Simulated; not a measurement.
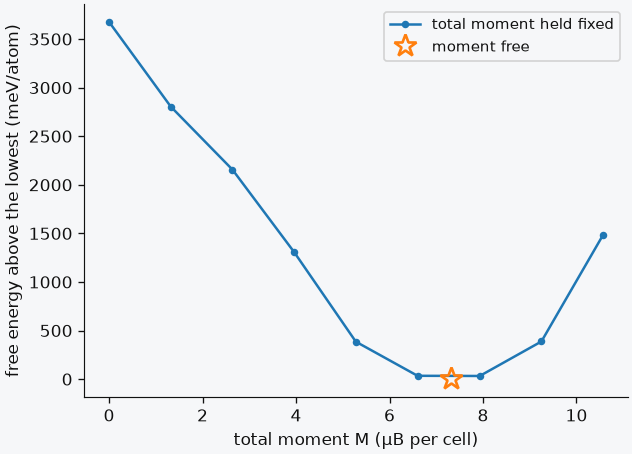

Fixed-spin-moment scan.
The run: GdAg (Pm-3m, 2 atoms in the cell), by DFT, PBE, PAW, plane waves, scalar-relativistic; cutoff 420 eV, 7×7×7 k-mesh, Gaussian smearing of 0.1 eV, collinear spins.

Q: Which total moment is preferred in this cell?

A: Among the held moments the energy is lowest at M = 7.9 μB. The best free run ends at M = 7.3 μB, at or below every held value. Antiparallel orders weren't tried, and these are the states found from these starts; lower ones may exist.

Q: How far does the point at M = 0 lie above the minimum?

A: About 3700 meV/atom. That run is non-magnetic, so this is the energy of forming the moments.

Run times: 11 timed runs behind this (inputs of 2 atoms) needed 5.1 to 23 s of wall time each (median 9.6 s), on 2 threads (processor not recorded). The program was a development build.
